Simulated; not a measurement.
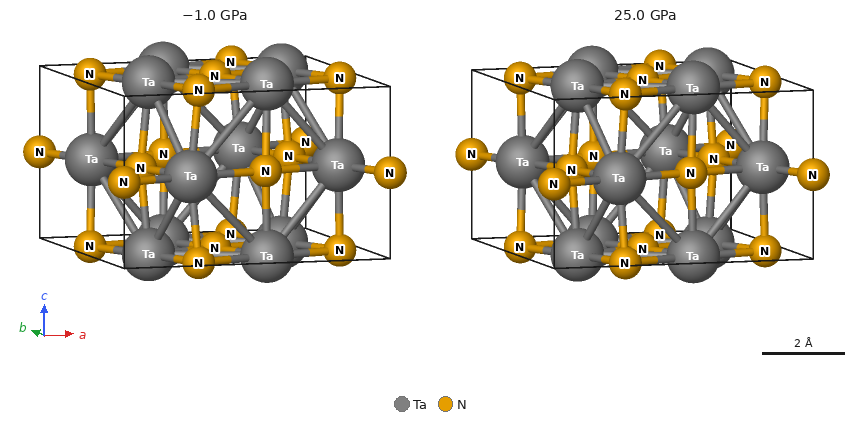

Solid Ta$_{4}$N$_{5}$ (set up in I4/m), relaxed (cell and atoms) at several target pressures. The picture shows the first and the last member. A ball-and-stick model of the conventional cell (2 times the calculation's cell), seen slightly off an axis. Lengths and directions refer to the drawn axes.

Computed with an electronic-structure code: DFT r2SCAN, scalar-relativistic, plane waves, PAW. Settings: plane-wave cutoff 500 eV; k-point mesh 10 × 10 × 10; occupations gaussian; smearing width 0.1 eV; no spin polarisation; cell and atoms relaxed; force threshold 0.008 eV/Å.

```
pressure (GPa)  volume (Å³/atom)  a (Å)  c (Å)
          −1.0            11.201  6.873  4.268
           0.0            11.165  6.865  4.264
           1.0            11.130  6.858  4.260
           4.0            11.025  6.834  4.249
          12.0                 ?      ?      ?
          25.0            10.413  6.693  4.183
```

**Fill in the missing row.**

Murnaghan's form V = V₀(1 + B′P/B₀)^(−1/B′), with V₀ = 11.165 Å³ from the row at zero pressure, fits the other rows with B₀ = 310 GPa and B′ = 4.10 (largest miss 0.001 Å³). At 12.0 GPa it gives 11.165 × (1 + 4.10 × 12.0/310)^(−1/4.10) = 10.771 Å³ per atom. The calculation gives 10.771 Å³/atom (a = 6.776 Å, c = 4.223 Å). The estimate is right to the digits shown. From the first member to the last: Ta–Ta 3.319 → 3.207 Å, Ta–Ta 3.172 → 3.085 Å, N–Ta 2.203 → 2.136 Å.

The whole series:

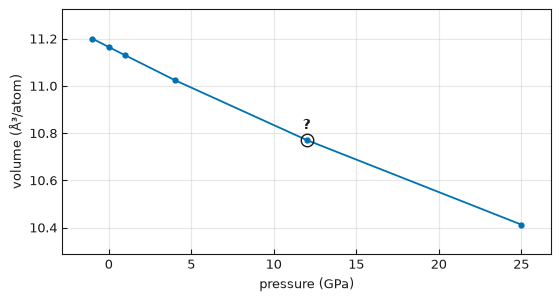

Whether another phase lies lower wasn't checked.

Time and hardware: 6 of the runs behind this (inputs of 9 atoms) took 1.9 to 8.6 min of wall time each (median 3.3 min), on 2 threads of Intel Xeon at 2.5 GHz (Skylake/Cascade Lake) or virtual AMD Turin (Zen 5). Of these: r2SCAN cell relaxation, 8.6 min. Launch command: `dft run input.yaml --threads 2 --pin off --max-ram 5120MiB --backend cpu --events-out ev --progress --plain --runs-dir out`. The hosts were shared with other jobs. The program was a development build.
